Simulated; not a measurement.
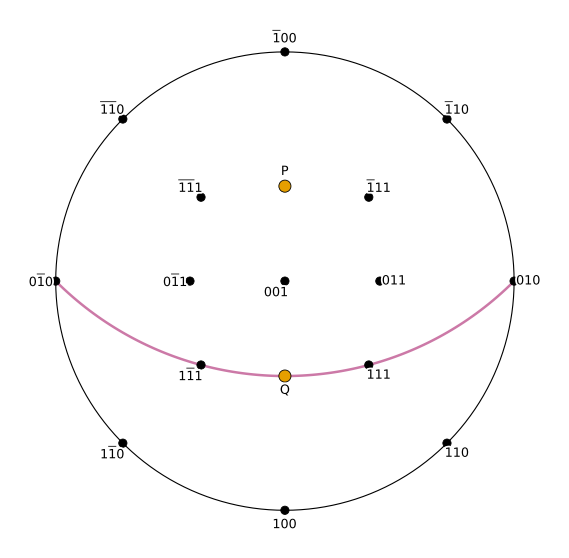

Crystal: ZrO, coordinates from a relaxation with the program, DFT PBE, scalar-relativistic, plane waves, PAW; the starting structure was generated, so it need not be a known form of this composition. Stereographic projection of plane normals (upper hemisphere) centred on (0 0 1). Symmetry computed with spglib at a tolerance of 0.002 Å; standard conventional cell.

a = 4.597 Å, b = 4.597 Å, c = 4.597 Å, α = 90.00°, β = 90.00°, γ = 90.00°.

Index the poles marked P, Q.

Answer. P is (−1 0 1), 45.0° from the centre; Q is (1 0 1), 45.0° from the centre.

Which zone does the coloured great circle trace?

Answer. The zone [1 0 −1]: its poles satisfy h − l = 0.

What is the angle between the normals of (−1 0 1) and (−1 −1 0), and what are their d_hkl = 1/|g|?

Answer. 60.0°; d = 3.250 Å and 3.250 Å.

Timing: the PBE cell relaxation behind this (2 atoms in its input) took 10 s of wall time on one thread (processor not recorded). The program was a development build.
